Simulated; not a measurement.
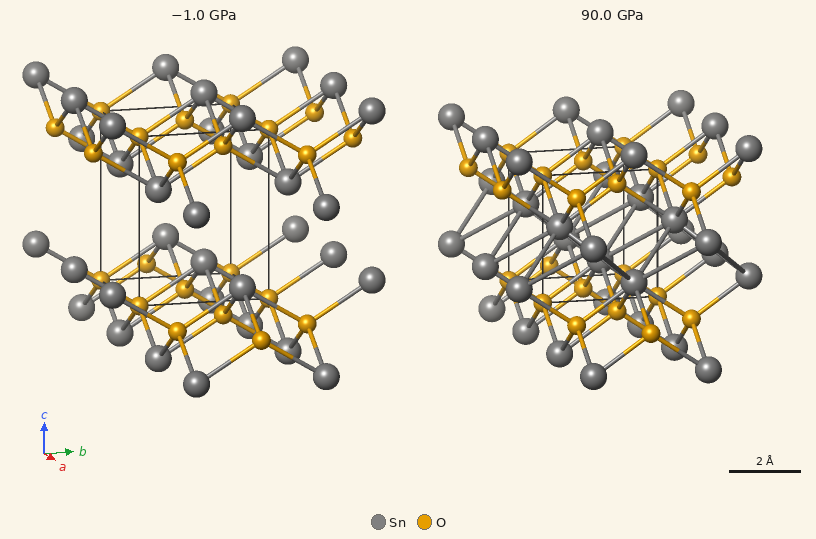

Solid SnO (set up in P4/nmm), relaxed (cell and atoms) at several target pressures. The picture shows the first and the last member. The picture is a ball-and-stick view of the cell of the calculation, repeated 2 × 1 × 1 with one cell outlined, seen slightly off an axis.

Computed with an electronic-structure code: DFT PBEsol, scalar-relativistic, plane waves, PAW. Settings: plane-wave cutoff 420 eV; k-point mesh 12 × 12 × 10 at −1.0 to 50.0, 12 × 12 × 12 at 90.0 GPa; occupations gaussian; smearing width 0.1 eV; no spin polarisation; cell and atoms relaxed; force threshold 0.008 eV/Å.

| pressure (GPa) | volume (Å³/atom) | a (Å) | c (Å) |
| --- | --- | --- | --- |
| −1.0 | 17.789 | 3.820 | 4.875 |
| 0.0 | 17.208 | 3.805 | 4.753 |
| 1.0 | 16.737 | 3.791 | 4.657 |
| 4.0 | 15.730 | 3.747 | 4.481 |
| 12.0 | ? | ? | ? |
| 25.0 | 13.047 | 3.581 | 4.071 |
| 50.0 | 11.693 | 3.480 | 3.863 |
| 90.0 | 10.483 | 3.381 | 3.668 |

### Estimate the missing row from the others, and compare with the calculation.

Murnaghan's form V = V₀(1 + B′P/B₀)^(−1/B′), with V₀ = 17.208 Å³ from the row at zero pressure, fits the other rows with B₀ = 36.4 GPa and B′ = 5.50 (largest miss 0.098 Å³). At 12.0 GPa it gives 17.208 × (1 + 5.50 × 12.0/36.4)^(−1/5.50) = 14.258 Å³ per atom. The calculation gives 14.337 Å³/atom (a = 3.674 Å, c = 4.249 Å). The estimate is 0.079 Å³/atom too low. From the first member to the last: Sn–Sn 3.730 → 2.763 Å, O–Sn 2.231 → 2.040 Å.

The whole series:

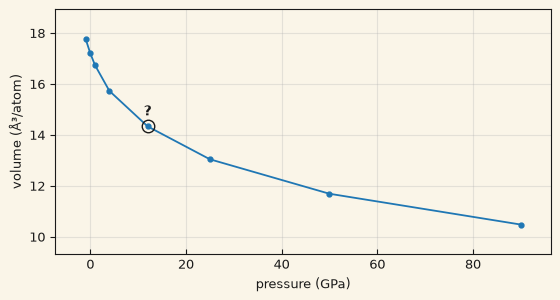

Whether another phase lies lower wasn't checked.

Limits of the set-up: without a dispersion correction the spacing of layers or molecules that only dispersion holds together is unreliable.

Time and hardware: 8 of the runs behind this (inputs of 4 atoms) needed 37 s to 2.6 min of wall time each (median 2.1 min), on one thread of Arm Neoverse V1 or Arm Neoverse V2. Of these: PBEsol cell relaxation, 37 s. Launch command: `dft run input.yaml --threads 1 --pin off --max-ram 2560MiB --backend cpu --events-out ev --progress --plain --runs-dir out`. The hosts were shared, so the times are rough. The program was a development build.
